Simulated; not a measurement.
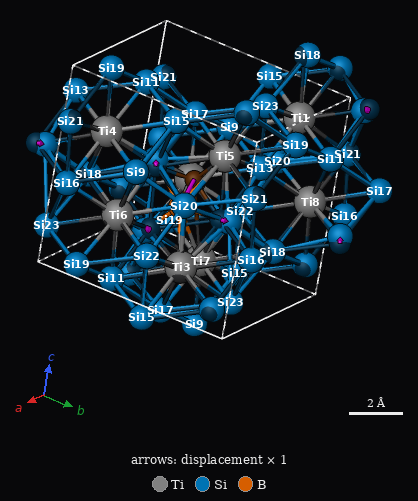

A relaxation of a defect cell of composition Ti$_{8}$Si$_{16}$B. The starting structure is drawn faded, the final one solid; purple arrows show the displacements, at their true length.

The picture is a ball-and-stick view of the cell of the calculation (origin shifted), seen slightly off an axis.

Case: B interstitial, charge +0, atoms relaxed.

All numbers below come from an electronic-structure code, DFT PBE, scalar-relativistic, plane waves, PAW.

Input file:
```yaml
crystal:
  lattice:
    - [4.8077378224, 4.1351811263, 4.2795976061]
    - [-4.8077378224, 4.1351811263, -4.2795976061]
    - [-4.8077378224, -4.1351811263, 4.2795976061]
  atoms:
    - { symbol: Ti, position: [0.5, 0.375, 0.375] }
    - { symbol: Ti, position: [0.5, 0.875, 0.875] }
    - { symbol: Ti, position: [0.0, 0.125, 0.625] }
    - { symbol: Ti, position: [0.0, 0.625, 0.125] }
    - { symbol: Ti, position: [0.0, 0.25, 0.25] }
    - { symbol: Ti, position: [0.0, 0.75, 0.75] }
    - { symbol: Ti, position: [0.5, 0.0, 0.5] }
    - { symbol: Ti, position: [0.5, 0.5, 0.0] }
    - { symbol: Si, position: [0.3368244589, 0.9618244589, 0.125] }
    - { symbol: Si, position: [0.3368244589, 0.4618244589, 0.625] }
    - { symbol: Si, position: [0.8368244589, 0.7118244589, 0.375] }
    - { symbol: Si, position: [0.8368244589, 0.2118244589, 0.875] }
    - { symbol: Si, position: [0.6631755411, 0.2881755411, 0.125] }
    - { symbol: Si, position: [0.6631755411, 0.7881755411, 0.625] }
    - { symbol: Si, position: [0.1631755411, 0.0381755411, 0.375] }
    - { symbol: Si, position: [0.1631755411, 0.5381755411, 0.875] }
    - { symbol: Si, position: [0.6631755411, 0.9131755411, 0.25] }
    - { symbol: Si, position: [0.6631755411, 0.4131755411, 0.75] }
    - { symbol: Si, position: [0.1631755411, 0.6631755411, 0.5] }
    - { symbol: Si, position: [0.1631755411, 0.1631755411, 0.0] }
    - { symbol: Si, position: [0.3368244589, 0.5868244589, 0.25] }
    - { symbol: Si, position: [0.3368244589, 0.0868244589, 0.75] }
    - { symbol: Si, position: [0.8368244589, 0.3368244589, 0.5] }
    - { symbol: Si, position: [0.8368244589, 0.8368244589, 0.0] }
    - { symbol: B, position: [0.7634407367, 0.0110309151, 0.9839042902] }
basis:
  ecutwfc: 420
  xc_grid: 2
kpoints:
  mp_grid: { grid: [4, 4, 4], shift: [0.5, 0.5, 0.5] }
hamiltonian:
  xc: pbe
scf:
  occupations: { method: gaussian, width: 0.1 }
output:
  forces: true
  stress: false
  eigenvalues: true
  write_density: true
  write_potential: true
  elf: true
  volumetric_format: npy
relax:
  adjacent_minimum: "off"
  f_tol: 0.02
  max_steps: 60
```

Command:
```bash
dft run input.yaml --threads 4 --pin off --max-ram 10240MiB --backend cpu --events-out ev --progress --plain --runs-dir out
```

Atoms of which element are displaced furthest, and by how much?

Answer. Boron: up to 1.36 Å, against 0.33 Å for silicon.

What did the optimiser do to the structure, and how much energy did it gain?

Answer. Over 10 accepted moves (12 points after the start) the energy falls by 6.198 eV per cell of the calculation. The largest force component goes from 10 to 0.02 eV/Å. 2 steps only repeated the SCF at the same geometry. The atom that moves furthest is B25 (1.36 Å along [1 0 −1]). Largest moves by element: B 1.36 Å, Si 0.33 Å, Ti 0.12 Å. The cell doesn't change. Some distances before and after: Ti3–B25 3.871 → 2.499 Å, Si17–B25 2.574 → 3.896 Å, Ti6–B25 3.794 → 2.640 Å, Si13–B25 2.694 → 3.796 Å. Among the angles between lasting bonds that change: Ti2–B25–Ti5 133.2° → 74.9°, Ti2–B25–Si24 104.7° → 68.3°, Ti5–B25–Si24 100.5° → 69.5°.

Limits of the set-up: the periodic images lie only 7.7 Å apart, so the values are limited by the cell's size.

Timing: the PBE relaxation behind this (25 atoms in its input) took 16 min on 4 threads of Intel Xeon at 2.5 GHz (Skylake/Cascade Lake), with a peak memory of 1.7 GiB. The host was shared, and the program was a development build.
